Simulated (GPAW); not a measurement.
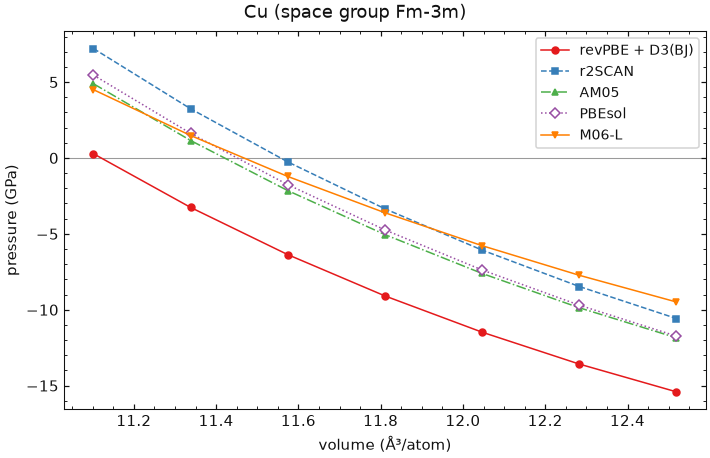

Plotted: pressure against volume, with one curve for each functional, for Cu (space group Fm-3m).

How it was computed, with GPAW 26.7.0: PAW DFT in plane waves, on a grid or in atomic orbitals, no spin polarisation; energies at scaled volumes of the given cell, shape and fractions fixed, counted from the fit's minimum, third-order Birch-Murnaghan fit. All runs: no spin polarisation.

- k mesh: 13×13×13
- occupations: Fermi–Dirac
- smearing width: 0.05 eV
- wave cutoff: 600 eV

Settings that differ: revPBE + D3(BJ): potentials GPAW-PAW-data-sets-(gpaw-data-1.2.1); r2SCAN: potentials GPAW-PAW-data-sets-(gpaw-data-1.2.1); AM05: potentials PAW-data-sets-made-by gpaw-setup-for-the-functional; PBEsol: potentials PAW-data-sets-made-by gpaw-setup-for-the-functional; M06-L: potentials GPAW-PAW-data-sets-(gpaw-data-1.2.1).

**For revPBE + D3(BJ): read off the course of the pressure.**

It falls from 0.28 GPa at volume 11.10 Å³/atom to −15.41 GPa at 12.52 Å³/atom, and changes sign near 11.12 Å³/atom.

**For r2SCAN: how does the pressure vary with volume?**

It falls from 7.21 GPa at volume 11.10 Å³/atom to −10.58 GPa at 12.52 Å³/atom, and changes sign near 11.56 Å³/atom.

**For AM05: what does the pressure do across the range?**

It falls from 4.89 GPa at volume 11.10 Å³/atom to −11.85 GPa at 12.52 Å³/atom, and changes sign near 11.42 Å³/atom.

**For PBEsol: how does the pressure vary with volume?**

It falls from 5.46 GPa at volume 11.10 Å³/atom to −11.74 GPa at 12.52 Å³/atom, and changes sign near 11.45 Å³/atom.

**For M06-L: read off the course of the pressure.**

It falls from 4.50 GPa at volume 11.10 Å³/atom to −9.49 GPa at 12.52 Å³/atom, and changes sign near 11.47 Å³/atom.

Limits of the calculation: the fit and the printed pressures may not fully agree, or the minimum may lie near the end of the range (revPBE + D3(BJ), r2SCAN, M06-L).

Wall times: PBEsol equation of state, 31 s; revPBE+D3(BJ) equation of state, 52 s; AM05 equation of state, 62 s; r2SCAN equation of state, 91 s; M06-L equation of state, 5.1 min. They ran on one thread of AMD EPYC 9R45 (Zen 5) or Intel Xeon Platinum 8581C (Emerald Rapids). The times give a sense of scale, and aren't a controlled comparison. The hosts were shared with other jobs, which can slow a run.
